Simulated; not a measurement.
A structure file:

```
CELL_PARAMETERS angstrom
4.83717 0.00000 0.00000
-2.41859 4.18911 0.00000
0.00000 0.00000 4.17248
ATOMIC_POSITIONS crystal
C 0.66667 0.33333 0.18393
C 0.33333 0.66667 0.18393
C 0.66667 0.33333 0.81607
C 0.33333 0.66667 0.81607
C 0.55375 0.55375 0.34046
C 0.00000 0.44625 0.34046
C 0.44625 0.00000 0.34046
C 0.55375 0.55375 0.65954
C 0.44625 0.00000 0.65954
C 0.00000 0.44625 0.65954
```

### What crystal do these data define?

The element is carbon. It belongs to space group P-62m (No. 189) and has a primitive hexagonal lattice. The cell holds ten atoms. C takes two kinds of site: 4h with four C in a distorted tetrahedral arrangement at 1.53 to 1.56 Å; 6i with three C in a distorted trigonal planar arrangement at 1.33 to 1.56 Å. The bonds build a three-dimensional framework.

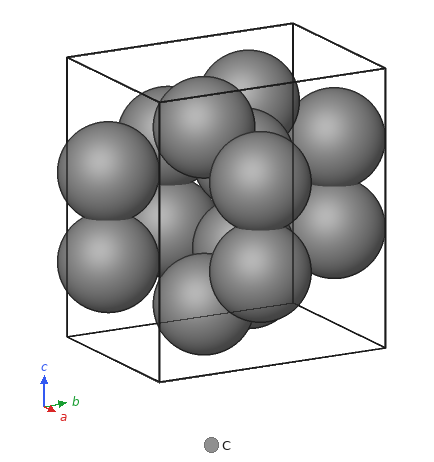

An orthographic space-filling view of the structure, slightly off an axis. The conventional unit cell is outlined; an atom on or near a face, edge or corner is repeated at each equivalent position.

Provenance: a structure as deposited in the Crystallography Open Database. The cell was then strained or its atoms displaced on purpose. It was run through an electronic-structure code as a DFT input.

At this level of theory the cell isn't at rest (stretched, at -8 GPa), so its distances can differ from those at equilibrium, the more so the softer the solid.
